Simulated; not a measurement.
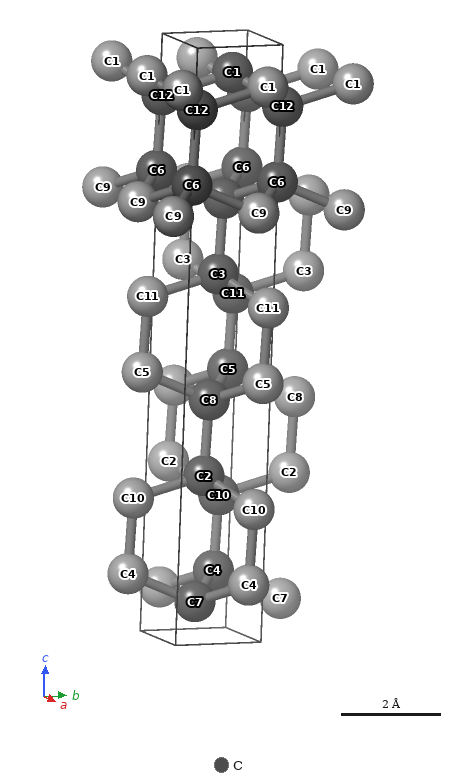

**Figure 1.** The structure (ball-and-stick view of the cell of the calculation, seen slightly off an axis; neighbours outside the cell are drawn fainter; atoms are numbered from 1 in the order of the input). Near neighbours in the crystal (not all of them lie inside the picture): C has 3 C at 1.54 Å; C has 4 C at 1.54 Å.

Single-point calculation of C

C (Cm, 12 atoms in the cell), computed with DFT, LDA, plane waves, PAW, spin-polarised.

The structure derives from an entry of the Crystallography Open Database. Some settings of this run were made unusual or wrong on purpose. Figures and captions count atoms from 1; the log counts them from 0 in places.

Output:
```
Engine: dft, x86_64-unknown-linux-gnu
Pseudopotentials: kind: paw
Pseudopotential: C, paw, valence charge 4, recommended cutoff 420 eV (normal), C.paw
Functional definition: SPW92
  exchange = slater_x
  correlation = pw_c
Crystal: 12 atoms, lattice volume = 68.065 Å³
Basis set: ecut = 420 eV, 1357 PW (Γ)
Bands: 56, of which v1, the nominal top of the filled ones, is band 24 counted from 1 (23 counted from 0)
Symmetry: 2 space group operations
Space group: Cm (ITA 8), of the structure as read, at distance tolerance 4.1e-5 Å
Magnetic group: BNS 8.32 (UNI 39), of the structure as read, at distance tolerance 4.1e-5 Å
k-points: 62 of 200 (time reversal used)
Non-local potential: C, projectors of the file, l = 0: 2, l = 1: 2, l = 2: 1
PAW form: soft (Blöchl's): semilocal exchange-correlation on the pseudo side does not see the compensation charge
PAW frozen core: C, regenerated for the run's functional, and the local potential with it (the file was generated under x = pbe(κ = 0.804, μ = 0.2195149727645171), c = pbe(β = 0.06672455060314922))
PAW one-centre angular grid: C, 110 points (default); XC on 64 Gauss nodes
Initial density: superposition of atomic densities (chi_scale 0.1, normalization cell)
Starting moments: Σ|m| = 40 μB on 12 of 12 sites
Initial wavefunctions: pseudopotential atomic-orbital guess
Functional: x = slater, c = lda
SCF iter   1: F=—  HF=-2640.860212 eV  |F-HF|=—  |Δ(HF+E_count)|=         —  Δρ=1.60e-1 (↑1.60e-1 ↓1.10e-2)  dr2=9.26e0  dr2_m=4.45e0  M=40.000 μB ∫|m|=40.000 μB  β_m=1.00  ethr=3.10e-3  ⟨swp⟩=5.7  Hψ=29121  notcnv=0  defer=74
preconditioner: auto → Kerker (q_TF=auto, 2.574 Å⁻¹)  [metal: Δε(μ)=0.001 eV  Ē_g=17.641 eV  σ=0.050 eV  W_gap=0.01  n_scr=10 (ndim 8)  ℏωp=30.1 eV  f_vac=0.000  D(μ)=4.70/eV (n_scr^D=60)]
spin=Collinear: Kerker preconditioning applied to the charge; magnetization (m = ρ↑ − ρ↓) channel mixes plain (no charge-response kernel on spin).
SCF iter   2: F=—  HF=-2856.166462 eV  |F-HF|=—  |Δ(HF+E_count)|=         —  Δρ=3.41e-1 (↑3.09e-1 ↓3.41e-1)  dr2=5.79e0  dr2_m=6.40e1  M=1.944 μB ∫|m|=2.593 μB  β_m=0.30  ethr=3.10e-3  ⟨swp⟩=1.6  Hψ=10993  notcnv=0  defer=687
Mixer restart at iter 2: flushing history
SCF iter   3: F=—  HF=-2885.932942 eV  |F-HF|=—  |Δ(HF+E_count)|=    2.98e1  Δρ=2.47e-1 (↑2.19e-1 ↓2.47e-1)  dr2=3.70e0  dr2_m=3.27e1  M=1.418 μB ∫|m|=1.845 μB  β_m=0.30  ethr=3.10e-3  ⟨swp⟩=3.0  Hψ=11682  notcnv=0  defer=687
SCF iter   4: F=—  HF=-2898.519279 eV  |F-HF|=—  |Δ(HF+E_count)|=    1.26e1  Δρ=1.62e-1 (↑1.61e-1 ↓1.62e-1)  dr2=6.97e-2  dr2_m=1.62e1  M=1.032 μB ∫|m|=1.324 μB  β_m=0.30  ethr=3.10e-3  ⟨swp⟩=2.5  Hψ=12876  notcnv=0  defer=1028
SCF iter   5: F=—  HF=-2904.702574 eV  |F-HF|=—  |Δ(HF+E_count)|=    6.18e0  Δρ=1.16e-1 (↑1.16e-1 ↓1.16e-1)  dr2=5.36e-2  dr2_m=8.35e0  M=0.789 μB ∫|m|=1.006 μB  β_m=0.30  ethr=1.45e-4  ⟨swp⟩=2.3  Hψ=12150  notcnv=0  defer=1086
SCF iter   6: F=—  HF=-2907.794393 eV  |F-HF|=—  |Δ(HF+E_count)|=    3.09e0  Δρ=8.36e-2 (↑8.31e-2 ↓8.36e-2)  dr2=2.17e-2  dr2_m=4.33e0  M=0.588 μB ∫|m|=0.754 μB  β_m=0.30  ethr=1.12e-4  ⟨swp⟩=2.5  Hψ=11750  notcnv=0  defer=1086
SCF iter   7: F=—  HF=-2909.351764 eV  |F-HF|=—  |Δ(HF+E_count)|=    1.56e0  Δρ=5.99e-2 (↑5.97e-2 ↓5.99e-2)  dr2=8.76e-3  dr2_m=2.23e0  M=0.473 μB ∫|m|=0.596 μB  β_m=0.30  ethr=4.51e-5  ⟨swp⟩=2.2  Hψ=11729  notcnv=0  defer=1085
SCF iter   8: F=—  HF=-2910.137163 eV  |F-HF|=—  |Δ(HF+E_count)|=   7.85e-1  Δρ=4.32e-2 (↑4.31e-2 ↓4.32e-2)  dr2=8.72e-3  dr2_m=1.16e0  M=0.383 μB ∫|m|=0.475 μB  β_m=0.30  ethr=1.83e-5  ⟨swp⟩=2.1  Hψ=9553  notcnv=0  defer=1086
Mixer restart at iter 8: flushing history
spin-set hold released at iteration 8 (site moments contracting): the magnetisation degrees of freedom join the quasi-Newton model from the next iteration; the mixer history was flushed
SCF iter   9: F=—  HF=-2910.544094 eV  |F-HF|=—  |Δ(HF+E_count)|=   4.07e-1  Δρ=3.17e-2 (↑3.17e-2 ↓3.17e-2)  dr2=1.60e-2  dr2_m=6.27e-1  M=0.273 μB ∫|m|=0.348 μB  β_m=0.65  ethr=1.82e-5  ⟨swp⟩=2.7  Hψ=9022  notcnv=0  defer=1085
SCF iter  10: F=—  HF=-2911.027794 eV  |F-HF|=—  |Δ(HF+E_count)|=   4.84e-1  Δρ=2.97e-3 (↑2.97e-3 ↓2.15e-3)  dr2=3.34e-2  dr2_m=3.10e-3  M=0.002 μB ∫|m|=0.049 μB  β_m=0.78  ethr=1.82e-5  ⟨swp⟩=2.2  Hψ=11882  notcnv=0  defer=1085
SCF iter  11: F=—  HF=-2911.027581 eV  |F-HF|=—  |Δ(HF+E_count)|=   2.14e-4  Δρ=1.41e-3 (↑1.41e-3 ↓8.36e-4)  dr2=2.00e-2  dr2_m=3.45e-4  M=0.001 μB ∫|m|=0.026 μB  β_m=0.85  ethr=1.82e-5  ⟨swp⟩=1.8  Hψ=7437  notcnv=0  defer=1071
SCF iter  12: F=—  HF=-2911.026125 eV  |F-HF|=—  |Δ(HF+E_count)|=   1.46e-3  Δρ=8.44e-4 (↑5.88e-4 ↓8.44e-4)  dr2=9.64e-3  dr2_m=2.34e-5  M=0.001 μB ∫|m|=0.010 μB  β_m=0.83  ethr=1.82e-5  ⟨swp⟩=1.3  Hψ=6027  notcnv=0  defer=1066
SCF iter  13: F=—  HF=-2911.024755 eV  |F-HF|=—  |Δ(HF+E_count)|=   1.37e-3  Δρ=3.41e-4 (↑3.41e-4 ↓3.37e-4)  dr2=2.38e-3  dr2_m=3.39e-5  M=-0.002 μB ∫|m|=0.006 μB  β_m=0.92  ethr=1.82e-5  ⟨swp⟩=1.0  Hψ=6145  notcnv=0  defer=1066
SCF iter  14: F=—  HF=-2911.024379 eV  |F-HF|=—  |Δ(HF+E_count)|=   3.76e-4  Δρ=1.87e-4 (↑1.87e-4 ↓1.50e-4)  dr2=2.35e-4  dr2_m=8.80e-6  M=-0.001 μB ∫|m|=0.007 μB  β_m=0.96  ethr=4.95e-6  ⟨swp⟩=1.0  Hψ=6162  notcnv=0  defer=1067
SCF iter  15: F=—  HF=-2911.024342 eV  |F-HF|=—  |Δ(HF+E_count)|=   3.72e-5  Δρ=1.03e-4 (↑9.42e-5 ↓1.03e-4)  dr2=5.23e-5  dr2_m=1.95e-6  M=-0.000 μB ∫|m|=0.003 μB  β_m=0.94  ethr=4.90e-7  ⟨swp⟩=1.1  Hψ=6140  notcnv=0  defer=1067
SCF iter  16: F=—  HF=-2911.024331 eV  |F-HF|=—  |Δ(HF+E_count)|=   1.09e-5  Δρ=4.18e-5 (↑3.17e-5 ↓4.18e-5)  dr2=3.87e-6  dr2_m=5.08e-7  M=-0.000 μB ∫|m|=0.001 μB  β_m=0.97  ethr=1.09e-7  ⟨swp⟩=1.6  Hψ=7407  notcnv=0  defer=1074
SCF iter  17: F=—  HF=-2911.024330 eV  |F-HF|=—  |Δ(HF+E_count)|=   4.21e-7  Δρ=9.61e-6 (↑9.61e-6 ↓6.38e-6)  dr2=1.68e-7  dr2_m=1.54e-8  M=-0.000 μB ∫|m|=0.000 μB  β_m=0.96  ethr=8.07e-9  ⟨swp⟩=2.6  Hψ=8160  notcnv=0  defer=1074
SCF iter  18: F=—  HF=-2911.024330 eV  |F-HF|=—  |Δ(HF+E_count)|=   1.21e-8  Δρ=2.57e-6 (↑2.57e-6 ↓2.30e-6)  dr2=2.93e-8  dr2_m=1.16e-9  M=-0.000 μB ∫|m|=0.000 μB  β_m=0.95  ethr=2.08e-10  ⟨swp⟩=9.6  Hψ=26351  notcnv=0
SCF iter  19: F=—  HF=-2911.024330 eV  |F-HF|=—  |Δ(HF+E_count)|=   2.20e-9  Δρ=9.37e-7 (↑8.82e-7 ↓9.37e-7)  dr2=1.39e-8  dr2_m=2.19e-10  M=-0.000 μB ∫|m|=0.000 μB  β_m=0.98  ethr=6.10e-11  ⟨swp⟩=2.1  Hψ=10432  notcnv=0
SCF iter  20: F=-2911.024330 eV  HF=-2911.024330 eV  |F-HF|=5.96e-9  |Δ(HF+E_count)|=   1.29e-9  Δρ=5.08e-7 (↑5.08e-7 ↓3.76e-7)  dr2=6.14e-9  dr2_m=2.59e-11  M=-0.000 μB ∫|m|=0.000 μB  ethr=2.90e-11  ⟨swp⟩=2.0  Hψ=10441  notcnv=0
SCF 1 converged in 20 iterations: F = -2911.024330 eV  dr2 = 6.14e-9
  greatest PAW one-centre occupation: 0.641 electrons in one spin orbital (limit 2), on the C atom at site 3 (counted from 0), in its partial waves of l = 0
```

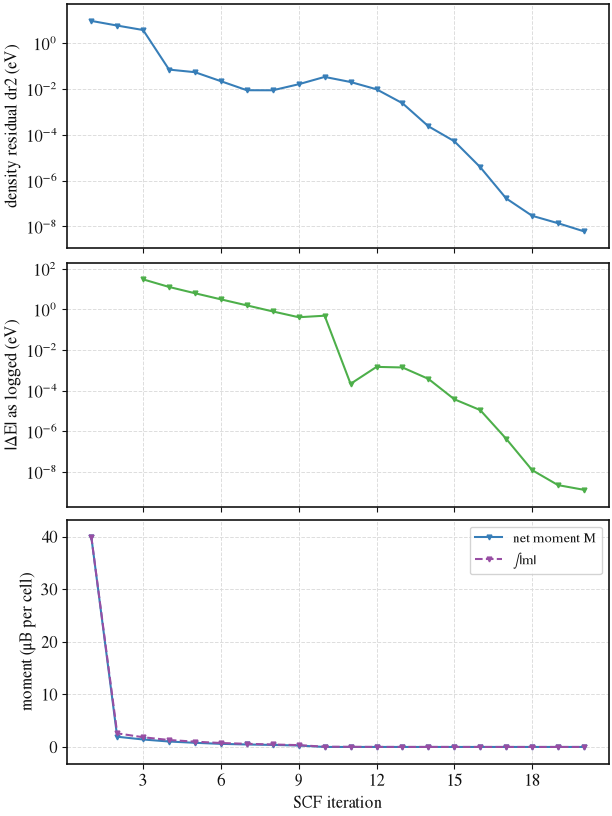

**Figure 2.** Convergence of the self-consistent field: density residual dr2, size of the energy change and magnetic moment against the SCF iteration. The residual comes down, with one marked jump up, by a factor of about 2, at step 10. The net moment goes from 40.0 to 0.0 μB per cell, and ∫|m| falls to zero.

```
WARN: the starting moments were not kept: the SCF closed with an absolute magnetisation of 1.2e-5 μB, where they sum to 40 μB in size (12 sites). That is at most 0.1 of that sum. Measured as dr2_m measures the in/out step, that magnetisation stands 5.4e-11 eV from none, at or under the dr2_threshold of 1.0e-7 eV: it is no larger than a step whose dr2_m would equal this threshold. The system may hold no moment; this SCF shows only that its start led to no more than that. To try another start: raise the starting moments (crystal.atoms[].spin, magnetization.per_species, magnetization.initial_magnetization, or on a non-collinear deck that types none of these the spinor_matrix: blocks that start its atoms; where the total moment is fixed, keep their sum and leave initial_magnetization as it is; typed ones take the place of any that the run laid by itself, positive ones on a crystal's lanthanoids without a Hubbard term where scf.initial_density.shell_occupations: [] is typed) or, if the notice of its spin-set hold's release reads "site moments contracting" or "site moments show no strong build", lengthen the hold (scf.mixing.spin_hold: { on: { confirm: 4 } }). Each may lead to a state that holds a moment. A second SCF, from the converged charge density, with the starting moments and any scf.initial_density.shell_occupations laid on it anew, would have followed, and was not run: the deck does not ask for one (magnetization.retry_lost_moments is false, the default). To let it run, set magnetization.retry_lost_moments: true and run the deck again, where that key's refused combinations let it; where memory then withholds it, that run's warning says so.
SCF converged after 20 iterations
Magnetization: -0.0000 μB (24.0000 up, 24.0000 down)
Absolute magnetization: 0.0000 μB (∫|ρ↑−ρ↓|, with the PAW one-centre terms)
Spin contamination: 0.0000 ħ² per cell (⟨S²⟩ above its minimum at these occupations)
Per-site moments (μB) at R_I (Å): [(-3.394803961791093e-6, 0.637091835035812), (1.8338200565167222e-7, 0.6370918351703089), (-5.865919940412592e-8, 0.6370918351703088), (-2.419857989501162e-7, 0.6370918351938044), (2.986354908605386e-8, 0.6370918349885144), (-3.3168003649964085e-7, 0.6370918351938046), (1.7206881577300996e-6, 0.6370918351938044), (-6.477070566020884e-8, 0.6370918349885144), (1.1255673782884183e-7, 0.6370918351938046), (-3.116863850023143e-7, 0.6370918351703089), (1.5611908430231997e-8, 0.6370918351703088), (1.0108663966376631e-6, 0.637091835035812)]
Free energy (F): -2911.024330 eV
Harris-Foulkes:  -2911.024330 eV  (|F-HF|=5.96e-9)
Internal energy: -2911.023353 eV  (E = F + TS)
E sigma→0 (E₀):  -2911.023841 eV
Entropy (-TS):   -0.000978 eV (-0.081 meV/atom)
Fermi energy:    13.577408 eV
--- Per-component energies (eV) ---
  E_band       = 205.568641
  E_kinetic    = 1104.640382
  E_local      = -733.266670  (includes V_loc(G=0)·N_el)
  E_nonlocal   = 332.924302
  E_hartree    = 155.808685
  E_xc         = -579.279756
  E_vxc        = -720.990202  (∫ρ·V_xc dr)
  E_paw        = -1100.294530  (= ΣΔE_a)
  E_vpaw       = -89.356676  (= ΣTr[D̂ρ^β])
  E_aug_tail   = 0.000122  (compensation charges beyond the density's cutoff)
  E_ewald      = -2092.309877
  E_core_change = 0.753990  (= ΣΔE_core)
  E_smearing   = -0.000978  (= −TS)
  E_closure    = -0.000000  (closes the sum)
  Σ components = -2911.024330   (vs F -2911.024330, Δ=0.00e0)
--- Forces (eV/Å), atoms counted from 1 ---
  atom   1  C      1.47003890    -0.84872735    -3.19191107
  atom   2  C     -0.02006008     0.01158169    -0.12127400
  atom   3  C     -0.03536633     0.02041876    -0.00982813
  atom   4  C     -0.35065065     0.20244825     0.29843316
  atom   5  C     -0.00789984     0.00456097     0.01834010
  atom   6  C     -0.25884586     0.14944473    -0.26732538
  atom   7  C     -0.13099656     0.07563090     2.76043766
  atom   8  C     -0.01473234     0.00850572     0.01423032
  atom   9  C      0.01188783    -0.00686344     0.01075256
  atom  10  C     -0.20006839     0.11550954     0.58971475
  atom  11  C     -0.00499715     0.00288511    -0.00667918
  atom  12  C     -0.45830933     0.26460501    -0.09488229
  max |Σ_I F_I| component: 8.50e-6 eV/Å
--- Stress (GPa, compression-positive) ---
      -21.166378      -4.786105      -2.269334
       -4.786105     -26.692896       1.310201
       -2.269334       1.310201      22.601142
  P = ⅓ Tr σ = -8.4194 GPa (-84.194 kbar)
--- Band table (eV; the first three rows and the last of 124) ---
  k-point 0 ↑: bands = ["-8.2723", "-7.5127", "-7.4650", "-5.2808", "-5.1689", "-2.3986", "-0.1694", "3.7713", "4.1024", "9.3384", "9.9409", "10.1817", "10.2097", "10.3082", "10.5700", "11.0645", "11.3239", "11.4042", "11.7617", "12.5086", "12.8406", "13.0598", "13.1503", "13.5614", "18.2048", "18.4278", "18.4363", "18.5283", "18.9232", "19.7424", "19.9279", "20.3378", "20.4915", "20.5148", "20.6057", "20.9664", "21.1433", "21.7276", "22.0976", "22.2666", "22.5072", "22.7844", "23.7307", "27.7675", "28.2386", "28.9844", "29.9622", "30.6251", "30.7881", "30.9723", "31.5956", "32.1341", "32.9363", "33.5465", "33.7926", "33.8312"]
  k-point 1 ↑: bands = ["-8.1340", "-8.0100", "-6.5641", "-6.5092", "-3.6952", "-3.5499", "1.2435", "1.5167", "6.5426", "6.9866", "10.0848", "10.2105", "10.5560", "10.6689", "10.7117", "11.0730", "11.7379", "11.7818", "12.0969", "12.2667", "12.4954", "12.7913", "13.1582", "13.2994", "18.1160", "18.2411", "18.5474", "18.9931", "19.3060", "19.3790", "19.7073", "19.7409", "20.5705", "20.7685", "20.9434", "21.1434", "21.3948", "21.4417", "21.6141", "22.5002", "22.5578", "22.7445", "23.7403", "27.7622", "28.2351", "29.0146", "29.9329", "30.6041", "30.7968", "31.0404", "31.4727", "32.2867", "32.8217", "33.3535", "33.4997", "34.1560"]
  k-point 2 ↑: bands = ["-8.0257", "-7.3115", "-7.1761", "-5.1215", "-4.8516", "-2.1949", "0.0795", "3.8397", "4.4023", "9.0014", "9.1321", "9.3063", "9.7242", "9.8025", "9.9729", "10.3002", "10.5162", "10.7288", "11.2171", "11.6496", "12.0733", "12.2176", "12.7040", "13.5373", "17.6053", "18.4823", "18.9634", "19.1085", "19.4790", "19.9222", "20.1131", "20.4985", "20.7603", "21.0883", "21.3897", "21.6558", "21.8131", "22.1602", "22.5976", "22.7360", "22.8328", "23.4251", "24.2642", "27.8967", "28.1786", "28.6222", "29.5036", "30.0883", "30.3833", "30.7676", "31.6701", "31.8949", "32.0188", "32.5723", "33.0069", "33.2925"]
  k-point 61 ↓: bands = ["-3.0594", "-2.3885", "-2.3408", "-1.3130", "-0.9093", "-0.4670", "-0.1709", "0.0977", "1.5149", "1.6919", "2.3829", "3.4651", "4.3419", "6.8401", "6.9892", "6.9907", "7.3233", "7.9119", "8.1574", "8.1992", "8.7769", "9.8237", "10.0004", "10.4943", "15.7903", "17.7316", "18.0876", "18.9744", "19.3812", "20.2646", "20.4542", "20.7775", "21.4792", "22.0347", "22.1784", "22.7321", "23.2977", "23.4343", "25.5480", "25.6326", "25.7957", "26.7727", "28.2250", "28.9487", "29.2618", "29.5135", "30.9062", "31.7126", "32.2930", "33.0224", "33.6708", "33.9432", "34.0103", "34.0664", "34.6343", "35.1552"]
```

The run was set up as follows.

Input:
```yaml
crystal:
  lattice:
    - [-2.5220988435, 0.0, 0.0]
    - [1.2610494217, -2.1842016693, 0.0]
    - [-1.5764378821, 0.9101568356, 12.3558]
  atoms:
    - { symbol: C, position: [0.2759965267, 0.7240034733, 0.9375333333] }
    - { symbol: C, position: [0.5537965267, 0.4462034733, 0.2708666667] }
    - { symbol: C, position: [0.4148965267, 0.5851034733, 0.6042] }
    - { symbol: C, position: [0.2899131933, 0.7100868067, 0.1042] }
    - { symbol: C, position: [0.1510131933, 0.8489868067, 0.4375333333] }
    - { symbol: C, position: [0.0121131933, 0.9878868067, 0.7708666667] }
    - { symbol: C, position: [0.6406090267, 0.3593909733, 0.0625333333] }
    - { symbol: C, position: [0.5017090267, 0.4982909733, 0.3958666667] }
    - { symbol: C, position: [0.3628090267, 0.6371909733, 0.7292] }
    - { symbol: C, position: [0.2378256933, 0.7621743067, 0.2292] }
    - { symbol: C, position: [0.0989256933, 0.9010743067, 0.5625333333] }
    - { symbol: C, position: [-0.0399743067, 1.0399743067, 0.8958666667] }
basis:
  ecutwfc: 420
kpoints:
  mp_grid: { grid: [10, 10, 2] }
hamiltonian:
  xc: lda
scf:
  occupations: { method: gaussian, width: 0.05 }
  max_iter: 80
output:
  forces: true
  eigenvalues: true
  stress: true
magnetization:
  spin_polarized: true
  initial_magnetization: 40
```

Run as:
```bash
dft run input.yaml --threads 2 --pin off --max-ram 5120MiB --backend cpu --events-out ev --progress --plain --runs-dir out
```

What the run reported:

- outcome: converged
- space group (tolerance 0.01 Å): Cm (8)
- electrons treated: 48
- free energy: −2911.0243 eV
- Fermi energy: 13.577 eV
- gap on the k-point mesh: 0.05 eV
- net moment of the cell: 0.00 μB
- integrated absolute moment: 0.00 μB
- pressure: −8.42 GPa
- largest force (length of the vector): 3.615 eV/Å
- hardware: 2 threads of Intel Xeon (Granite Rapids), 192 GiB of memory available, shared host
- wall time: 15 s (CPU time 30 s)
- peak memory: 0.56 GiB

Remarks:

The input was spoiled on purpose: a spin that needn't suit the system (`magnetization`). It hardly changed the energy here: the run converged to that of the sound run within 1 meV per atom. The program warns: starting moments were lost or changed.
